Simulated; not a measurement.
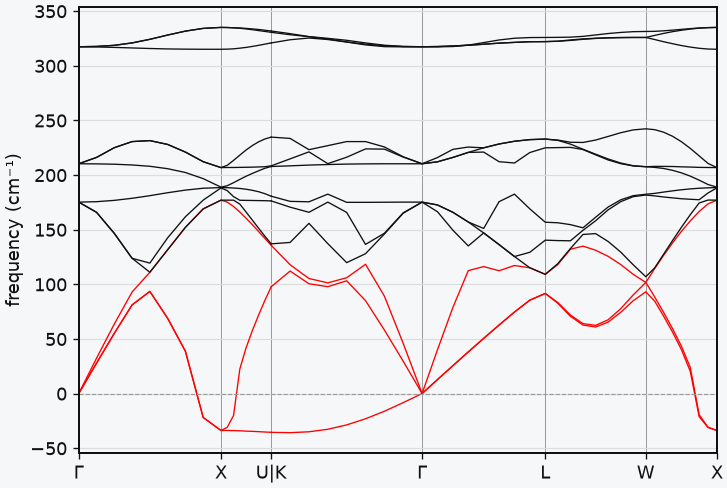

The figure shows the phonon dispersion along Γ–X–U|K–Γ–L–W–X for AlCu₃, space group Fm-3m (No. 225). Imaginary frequencies are drawn as negative. The three lowest branches are drawn in a second colour.

The given structure:
```cif
data_structure
_symmetry_space_group_name_H-M 'P 1'
_symmetry_Int_Tables_number 1
_cell_length_a 4.0035
_cell_length_b 4.0035
_cell_length_c 4.0035
_cell_angle_alpha 60.000
_cell_angle_beta 60.000
_cell_angle_gamma 60.000
_cell_volume 45.37
loop_
_atom_site_label
_atom_site_type_symbol
_atom_site_fract_x
_atom_site_fract_y
_atom_site_fract_z
_atom_site_occupancy
Al1 Al 0.00000 0.00000 0.00000 1
Cu1 Cu 0.50000 0.50000 0.50000 1
Cu2 Cu 0.25000 0.25000 0.25000 1
Cu3 Cu 0.75000 0.75000 0.75000 1
```

Computed with an electronic-structure code: harmonic phonon frequencies at points of high symmetry, interpolated from the force constants of a q mesh with the long-range term in polar insulators, imaginary frequencies are negative; plane waves with PAW datasets, Γ-centred k mesh. Level: LDA, no spin polarisation.

- wave cutoff: 420 eV
- k mesh: 12×12×12
- occupations: Fermi–Dirac
- smearing width: 0.15 eV
- volume relative to the relaxed cell: 0.98
- phonon method: linear response
- q mesh: 2×2×2

This calculation gives: highest frequency on the path 335.1 cm⁻¹, lowest frequency at U 35.5i cm⁻¹ and lowest frequency on the path 35.8i cm⁻¹.

Now the cell is expanded by 4.1 % in volume, to 11.81 Å³/atom. Predict the effect.

The highest frequency on the path falls from 335.1 to 309.8 cm⁻¹ (−7.5 %), the lowest frequency at U goes from 35.5i to 39.3i cm⁻¹ and the lowest frequency on the path goes from 35.8i to 39.4i cm⁻¹. The shift of the highest frequency on the path amounts to a Grüneisen parameter of 1.96. Both cells are dynamically unstable.

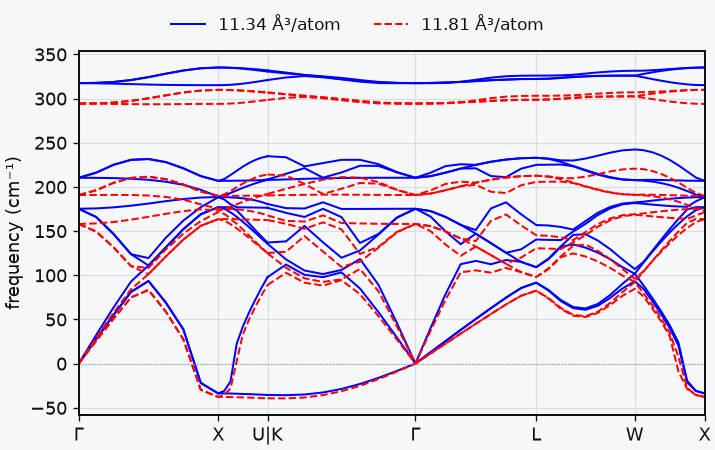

The two results together.

For 11.34 Å³/atom, limits of the calculation: levels loosely converged; metal sensitive to the k mesh; phonon interpolation lacks quadrupole term; vibrations at or below zero; the branches are interpolated from a coarse 2×2×2 mesh of wave vectors.

For 11.81 Å³/atom, limits of the calculation: metal sensitive to the k mesh; phonon interpolation lacks quadrupole term; vibrations at or below zero; the branches are interpolated from a coarse 2×2×2 mesh of wave vectors.

Of two timed runs behind this (LDA phonon), the shorter took 4.8 min of wall time and the longer 6.5 min, on 2 threads of virtual AMD Turin (Zen 5). Launch command: `dft run input.yaml --threads 2 --pin off --max-ram 6144MiB --backend cpu --events-out ev --progress --plain --runs-dir out`. The hosts were shared, so the times are rough. The program was a development build.
